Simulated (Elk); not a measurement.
Read the following structure.

```
Ti O
1.0
     4.29300    0.00000    0.00000
     0.00000    4.29300    0.00000
     0.00000    0.00000    4.29300
Ti O
4 4
Direct
  0.00000 0.00000 0.00000
  0.00000 0.50000 0.50000
  0.50000 0.00000 0.50000
  0.50000 0.50000 0.00000
  0.50000 0.00000 0.00000
  0.50000 0.50000 0.50000
  0.00000 0.00000 0.50000
  0.00000 0.50000 0.00000
```

Question: What does this file describe?

Answer: The solid is TiO. Symmetry: Fm-3m (No. 225), face-centred cubic lattice. Prototype: rock salt (NaCl type). The cell comprises 4 formula units: 4 Ti, 4 O. About every Ti there are six O in an octahedral arrangement at 2.15 Å. Each O is bonded to six Ti in an octahedral arrangement at 2.15 Å. Some metal-metal contacts may not be counted. The bonds build a three-dimensional framework.

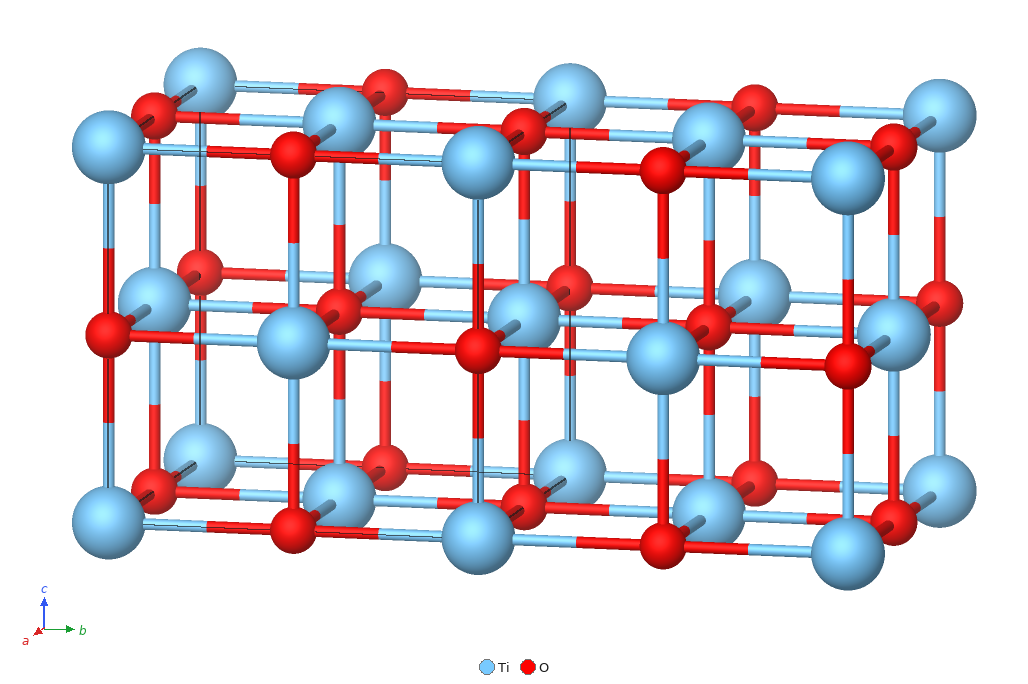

We look at a ball-and-stick model of the crystal slightly off an axis. A 1×2×1 array of cells is drawn; the conventional unit cell has the solid edges.

The model was built from a structure as deposited in the Crystallography Open Database. Earlier steps of the study may have refined or changed the cell and positions. It was set up as input for a calculation with Elk.

Timing: the Elk run behind this (2 atoms in its input) lasted 11 s of wall time on one thread (processor not recorded).
